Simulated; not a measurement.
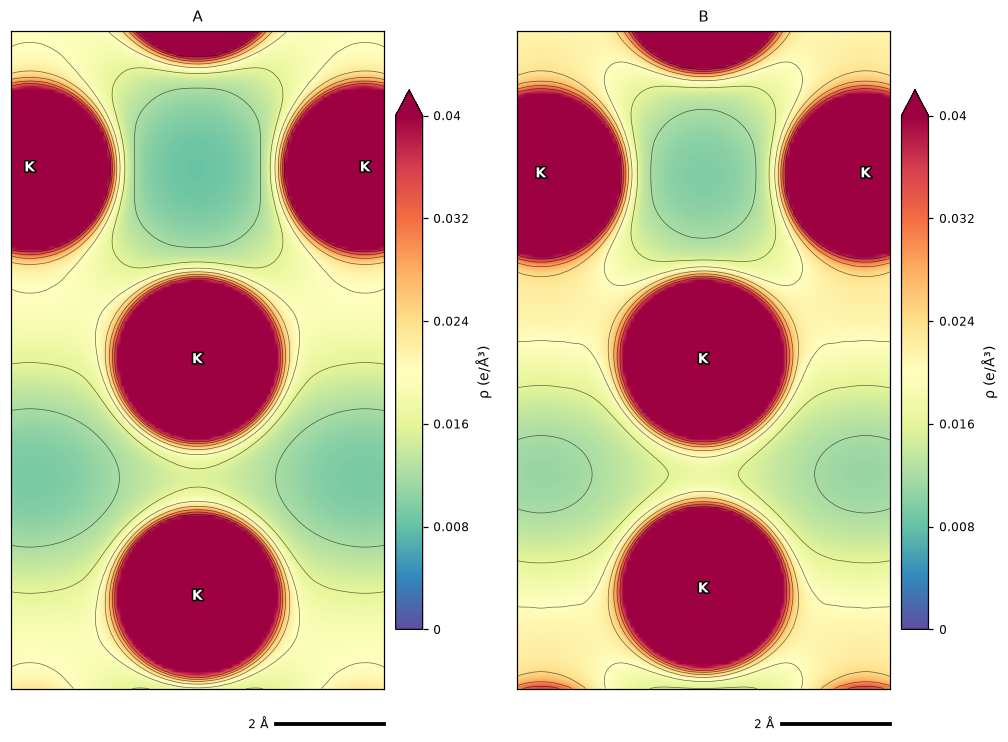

K. The valence electron density of two cells that differ in size, on the (100) plane of each (indices in the axes of the calculation cell), at one length scale and on one colour scale; one has 81.0 and the other 89.1 Å³ an atom.

Space group Cmmm; computed without spin polarisation.

All numbers below come from an electronic-structure code, DFT PBEsol, scalar-relativistic, plane waves, PAW.

The larger cell:

```
K
1.0
     4.40280   -4.39630    0.00000
     4.40280    4.39630    0.00000
     0.00000    0.00000   11.50527
K
5
Direct
  0.50000 0.00000 0.30925
  0.00000 0.50000 0.69075
  0.00000 0.50000 0.30925
  0.50000 0.00000 0.69075
  0.00000 0.00000 0.00000
```

The smaller cell: a = 6.027 Å, b = 6.027 Å, c = 11.145 Å, α = 90.00°, β = 90.00°, γ = 89.92°.

Question: Which panel shows the smaller cell, and what does the compression change?

Answer: Panel B is the smaller cell, by 9 % in volume. From the larger cell to the smaller, the shortest K–K contact goes from 4.39 to 4.25 Å, and the density at its midpoint from 0.02 to 0.02 e/Å³; the pressure goes from −0.2 to 0.0 GPa.

Wall-clock times with 5 atoms in the input: PBEsol cell relaxation, 17 s on one thread of AMD EPYC 9R45 (Zen 5); PBEsol fixed-volume relaxation, 65 s on one thread of Arm Neoverse V1. Each time covers all that its run computed. The hosts were shared, and the program was a development build.
